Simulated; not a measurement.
# Calculations on Re

**1. A change**

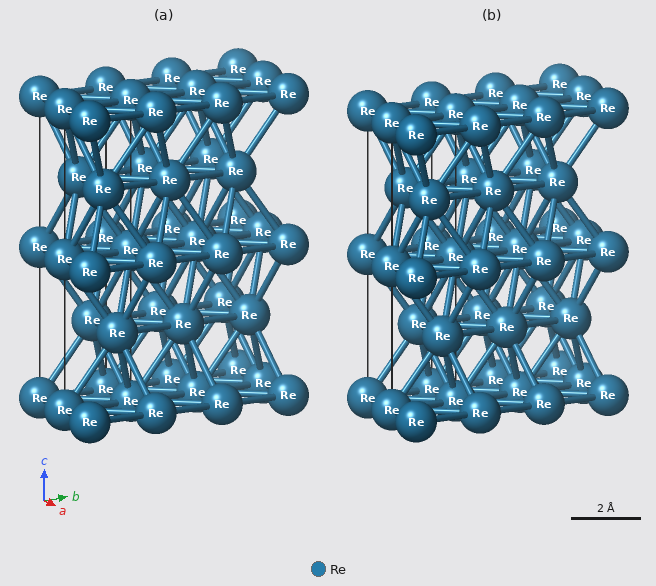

Left: a symmetric starting cell of Re. Right: the same structure after one change, at the same scale. The picture is a ball-and-stick view of the cell of the calculation, repeated 2 × 3 × 1 with one cell outlined, seen slightly off an axis.

Computed with DFT PBEsol, scalar-relativistic, plane waves, PAW. Set-up: plane-wave cutoff 420 eV; k-point mesh 18 × 18 × 6; occupations gaussian; smearing width 0.1 eV; no spin polarisation.

Question: Which change leads from the left to the right?

Answer: The cell is strained by −4.8 % along c and −3.3 % across it (volume −11.0 %), the atoms keeping their fractional coordinates. No relaxation follows. The starting cell wasn't computed here and needn't be at equilibrium, so pressure and forces aren't due to the change alone.

Question: And its effect?

Answer: The pressure is 47.9 GPa (not all of it need come from the change, since the unchanged cell can be under pressure at this level too). The principal stresses (compression positive) are 54.3 GPa along c and 44.7 GPa across it. All forces vanish by symmetry. Among the bonded contacts that change: Re–Re 2.747 → 2.629 Å, Re–Re 2.766 → 2.675 Å. The space group stays P6_3/mmc (No. 194).

**2. A change**

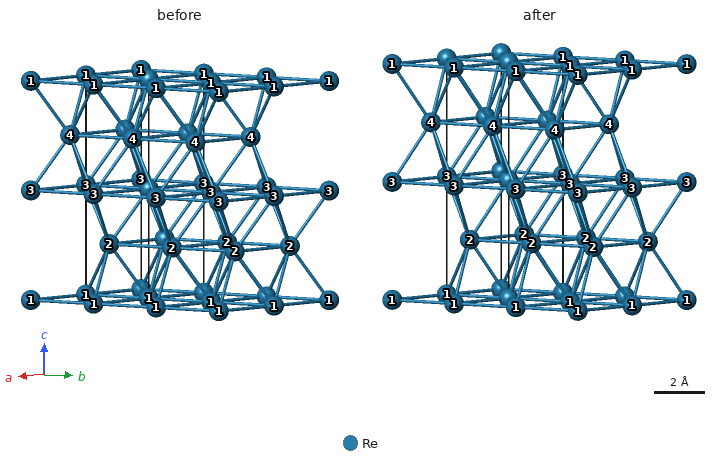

Left: a symmetric starting cell of Re. Right: the same structure after one change, at the same scale. A ball-and-stick model of the cell of the calculation, repeated 2 × 3 × 1 with one cell outlined, seen from a free direction.

All numbers below come from DFT PBEsol, scalar-relativistic, plane waves, PAW. (plane-wave cutoff 420 eV; k-point mesh 18 × 18 × 6; occupations gaussian; smearing width 0.1 eV; no spin polarisation)

Question: Which change leads from the left to the right?

Answer: The cell is strained by +7.6 % along c and −1.4 % across it (volume +4.8 %), the atoms keeping their fractional coordinates. No relaxation follows. The starting cell wasn't computed here and needn't be at equilibrium, so pressure and forces aren't due to the change alone.

Question: And its effect?

Answer: The pressure is −18.8 GPa (not all of it need come from the change, since the unchanged cell can be under pressure at this level too). The principal stresses (compression positive) are −42.6 GPa along c and −6.9 GPa across it. All forces vanish by symmetry. Some distances before and after: Re–Re 2.747 → 2.876 Å, Re–Re 2.766 → 2.729 Å. The space group stays P6_3/mmc (No. 194).

**3. Distortion**

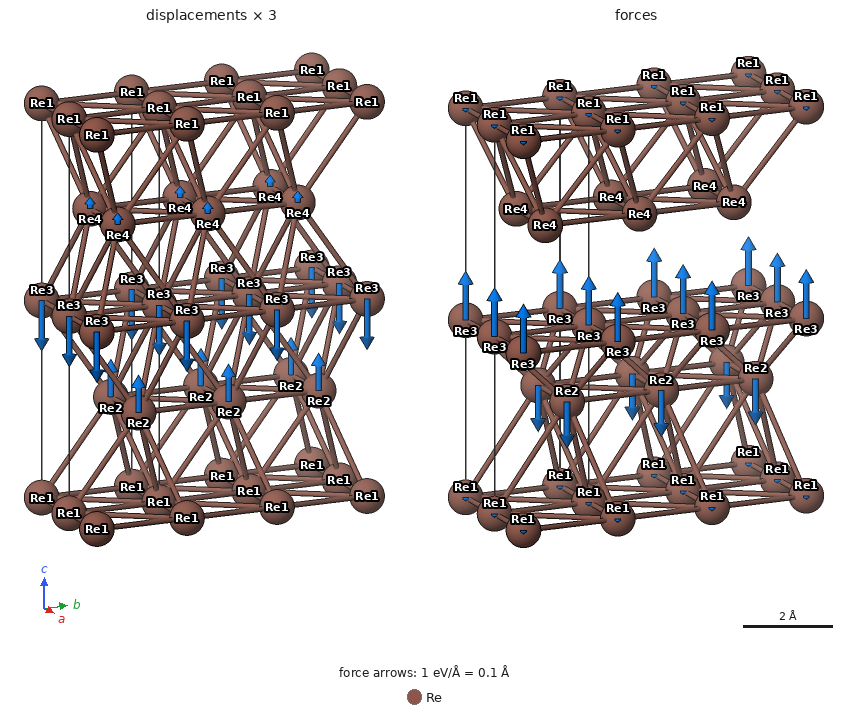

Left: a symmetric starting cell of Re, with blue arrows for the displacements applied to it (without the part that the change of the cell carries along). Right: the displaced structure with the computed forces. Besides, the cell is strained by −1.3 % along c and +4.7 % across it (volume +8.2 %). Style: ball-and-stick. Shown: the cell of the calculation, repeated 2 × 3 × 1 with one cell outlined, slightly off an axis.

Level of theory: DFT PBEsol, scalar-relativistic, plane waves, PAW. (plane-wave cutoff 420 eV; k-point mesh 15 × 15 × 4; occupations gaussian; smearing width 0.1 eV; no spin polarisation)

Question: Where do the forces point?

Answer: Atoms are displaced by up to 0.39 Å (root mean square over those that move 0.28 Å) relative to the cell: Re3 0.39 Å along −c. No relaxation follows. The starting cell wasn't computed here and needn't be at equilibrium, so pressure and forces aren't due to the change alone. The pressure is 6.3 GPa (not all of it need come from the change, since the unchanged cell can be under pressure at this level too). The principal stresses (compression positive) are 17.4 GPa along c and 0.7 GPa across it. The largest force is 11 eV/Å, on Re3, along +c. The forces mostly point back along the displacements (cosine −0.97). Among the bonded contacts that change: Re–Re 2.747 → 2.265 to 3.164 Å, Re–Re 2.766 → 2.896 Å. The space group (tolerance 0.01 Å) goes from P6_3/mmc (No. 194) to P3m1 (No. 156).

Time and hardware: 3 timed runs behind this (PBEsol single point; inputs of 4 atoms) took 3.7 to 4.7 s of wall time each, on one thread (processor not recorded). The program was a development build.
